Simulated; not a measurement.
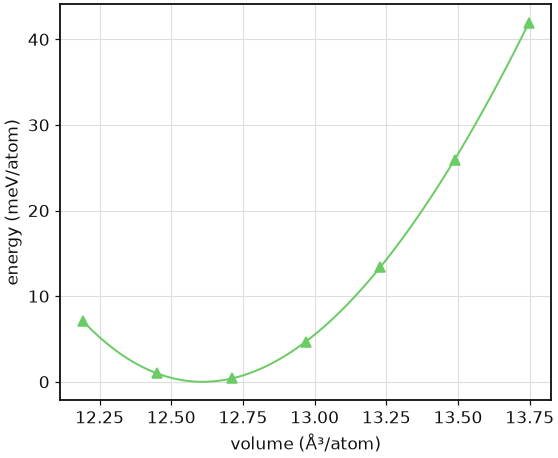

Plotted: energy against volume for CdO, space group Fm-3m (No. 225).

Starting cell:
```cif
data_structure
_symmetry_space_group_name_H-M 'P 1'
_symmetry_Int_Tables_number 1
_cell_length_a 3.3227
_cell_length_b 3.3227
_cell_length_c 3.3227
_cell_angle_alpha 60.000
_cell_angle_beta 60.000
_cell_angle_gamma 60.000
_cell_volume 25.94
loop_
_atom_site_label
_atom_site_type_symbol
_atom_site_fract_x
_atom_site_fract_y
_atom_site_fract_z
_atom_site_occupancy
Cd1 Cd 0.00000 0.00000 0.00000 1
O1 O 0.50000 0.50000 0.50000 1
```

Method: plane-wave DFT, no spin polarisation; energies at scaled volumes of the given cell, shape and fractions fixed, counted from the fit's minimum, third-order Birch-Murnaghan fit. Level: PBEsol with D3(BJ).

| setting | value |
| --- | --- |
| k mesh | 10×10×10 |
| occupations | Fermi–Dirac |
| smearing width | 0.05 eV |
| potentials | built-in PAW |
| wave cutoff | 420 eV |
| density cutoff | 1680 eV |

From this curve and the settings, what does the calculation give for the pressure at the same points?

The pressure falls from 5.65 GPa at volume 12.19 Å³/atom to −10.86 GPa at 13.75 Å³/atom, and changes sign near 12.61 Å³/atom.

| volume (Å³/atom) | pressure (GPa) |
| --- | --- |
| 12.19 | 5.65 |
| 12.45 | 2.02 |
| 12.71 | −1.21 |
| 12.97 | −4.07 |
| 13.23 | −6.61 |
| 13.49 | −8.86 |
| 13.75 | −10.86 |

The PBEsol+D3(BJ) equation of state behind this (2 atoms in its input) took 5.2 s of wall time on 2 threads of Intel Xeon Platinum 8559C (Emerald Rapids). The host was shared with other jobs. The program was a development build.
